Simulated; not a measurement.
System: Li₂Se, space group Fm-3m (No. 225).

Input of the run:
```
crystal:
  lattice:
    - [0.0, 2.9216804625, 2.9216804625]
    - [2.9216804625, 0.0, 2.9216804625]
    - [2.9216804625, 2.9216804625, 0.0]
  atoms:
    - { symbol: Li, position: [0.25, 0.25, 0.25] }
    - { symbol: Li, position: [0.75, 0.75, 0.75] }
    - { symbol: Se, position: [0.0, 0.0, 0.0] }
basis:
  ecutwfc: 420
kpoints:
  mp_grid: { grid: [8, 8, 8] }
hamiltonian:
  xc: pbesol
scf:
  occupations: { method: fixed }
output:
  eigenvalues: true
phonons:
  method: dfpt
  dielectric: true
  rigid_motions: translations
  eigenvectors: true
```

Launched with:
```bash
dft run input.yaml --threads 1 --pin off --max-ram 1228MiB --backend cpu --events-out ev --progress --plain --runs-dir out
```

Calculation: infrared-active and silent optical phonons at the zone centre of an insulator with atoms at rest in the given cell, intensity summed over the level, zero macroscopic field, imaginary frequencies are negative; PAW. Level: PBEsol, no spin polarisation.

```
    setting   value
wave cutoff  420 eV
     k mesh   8×8×8
occupations   fixed
   pressure   2 GPa
```

What does the calculation give for the infrared spectrum of the zone-centre phonons?

The strongest infrared line is at 312.9 cm⁻¹, the only infrared-active level.

```tsv
frequency (cm⁻¹)	degeneracy	infrared ((D/Å)²/amu)
312.9	3	19.8
374.3	3	0
```

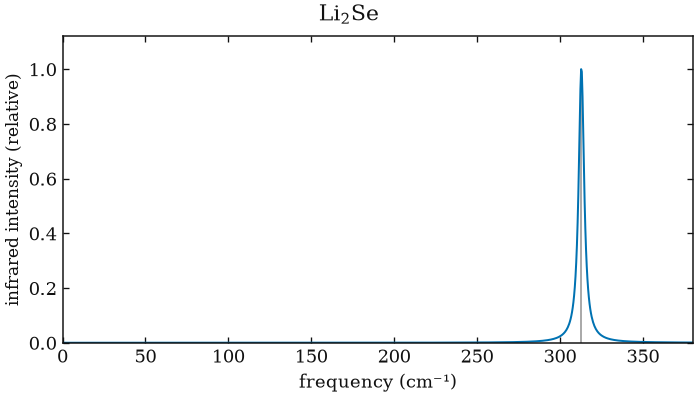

Lines are broadened by Lorentzians of 4 cm⁻¹ full width; the spectrum is scaled to its strongest line. These are zero-field (TO) frequencies; inactive modes don't show.

The PBEsol phonon run behind this took 1.8 min (wall time) on one thread of Arm Neoverse N1. The host was shared with other jobs. The program was a development build.
